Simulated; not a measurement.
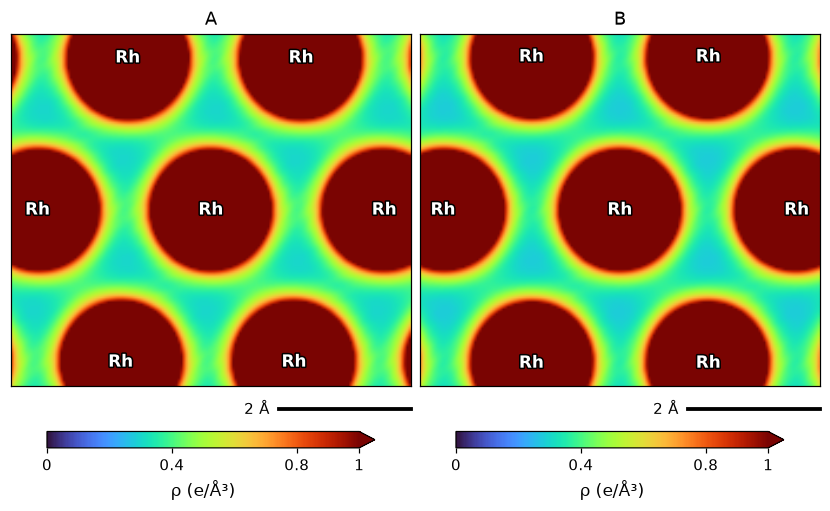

Rh. The valence electron density of two cells that differ in size and shape, on the (100) plane of each (indices in the axes of the calculation cell), at one length scale and on one colour scale: B has 13.7 Å³ an atom and A 13.1.

Theory: Kohn-Sham DFT of a periodic cell, PBE, built-in PAW.

Core electrons are frozen (PAW), and the valence fields are smoothed inside the atomic spheres.

The larger cell:

```cif
data_structure
_symmetry_space_group_name_H-M 'P 1'
_symmetry_Int_Tables_number 1
_cell_length_a 2.6840
_cell_length_b 2.6840
_cell_length_c 2.6840
_cell_angle_alpha 60.000
_cell_angle_beta 60.000
_cell_angle_gamma 60.000
_cell_volume 13.67
loop_
_atom_site_label
_atom_site_type_symbol
_atom_site_fract_x
_atom_site_fract_y
_atom_site_fract_z
_atom_site_occupancy
Rh1 Rh 0.00000 0.00000 0.00000 1
```

The smaller cell: a = 2.631 Å, b = 2.631 Å, c = 2.684 Å, α = 59.33°, β = 59.33°, γ = 61.34°.

Question: What changes from the larger cell to the smaller?

Answer: From the larger cell to the smaller, the shortest Rh–Rh contact goes from 2.68 to 2.63 Å, and the density at its midpoint from 0.36 to 0.41 e/Å³; the pressure goes from 7 to 21 GPa.

Of two timed runs behind this (PBE band structure), the shorter took 0.93 s of wall time and the longer 1.9 s, on 2 threads of Arm Neoverse V1. Launch command: `dft run input.yaml --threads 2 --pin off --max-ram 5632MiB --backend cpu --events-out ev --progress --plain --runs-dir out`. The hosts were shared with other jobs. The program was a development build.
